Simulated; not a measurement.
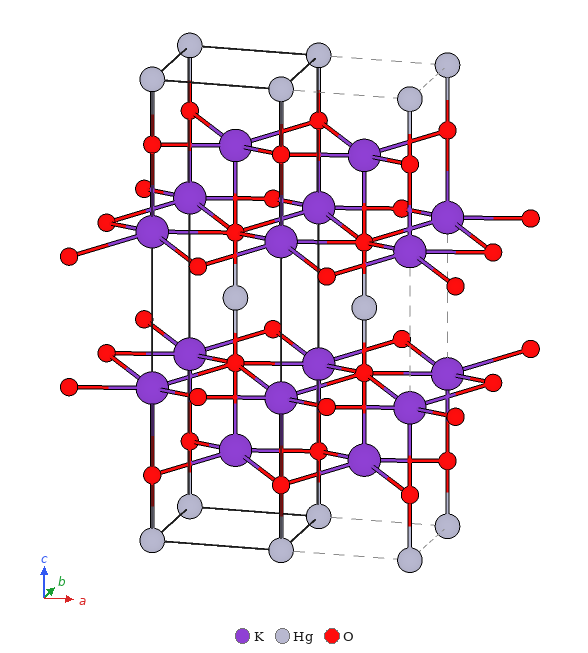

Ball-and-stick drawing of the structure, looking slightly off an axis. Shown are 2×1×1 repeats of the conventional unit cell, one of them outlined in solid lines. Some atoms of the next cells are drawn as well.

The composition is K₂HgO₂.

Question: How many neighbours does O have, and of what kind?

Answer: Each O has five K and one Hg in a distorted octahedral arrangement.

Question: To which atoms is each K bonded?

Answer: Each K has five O in a distorted square pyramidal arrangement.

Question: Describe the connectivity.

Answer: With all bonds counted the structure is a three-dimensional framework. Leaving out the bonds to K, what remains is separate HgO2 groups.

The initial geometry was a structure based on an entry of the Crystallography Open Database. Earlier steps of the study may have refined or changed the cell and positions. The program was used for an electronic-structure calculation on it.

Time and hardware: the PBEsol single point behind this (5 atoms in its input) needed 25 s (wall time) on one thread (processor not recorded). The program was a development build.
